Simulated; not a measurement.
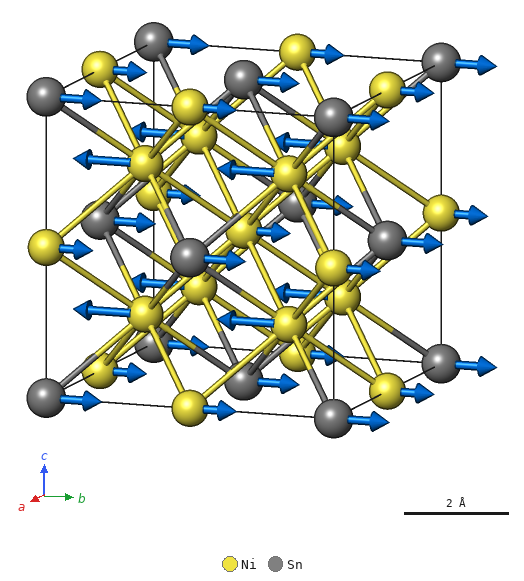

Lattice vibrations of crystalline Ni3Sn at 0.98 times its rest volume, at the zone centre. The optical levels lie at 163 (×3), 173 (×3), 232 (×3) cm⁻¹. One mode is drawn. The blue arrows give the relative displacements of the atoms. A ball-and-stick model of the conventional cell (4 times the calculation's cell), seen slightly off an axis. Lengths and directions refer to the drawn axes.

These are results of DFT PBE, scalar-relativistic, plane waves, PAW, not measurements. Set-up: plane-wave cutoff 420 eV; k-point mesh 12 × 12 × 12; occupations fermi dirac; smearing width 0.15 eV; no spin polarisation.

The frequencies depend somewhat on the k-mesh and the smearing.

Q: Which of these frequencies is the drawn mode's?

A: The level at 232 cm⁻¹. This is the T₁u mode (triply degenerate; one member of the set is drawn), the highest optical level, infrared-active by symmetry. The Ni (8c) sublattice moves against the Sn and Ni (4b) sublattices, along b; the kinetic energy is shared as Ni 70 %, Sn 30 %. The crystal is a metal, so free carriers screen the infrared response.

Timing: the PBE phonon run behind this took 94 s on 2 threads of Intel Xeon at 2.7 GHz, with a peak memory of 1.4 GiB. Command: `dft run input.yaml --threads 2 --pin off --max-ram 7168MiB --backend cpu --events-out ev --progress --plain --runs-dir out`. The host was shared, and the program was a development build.
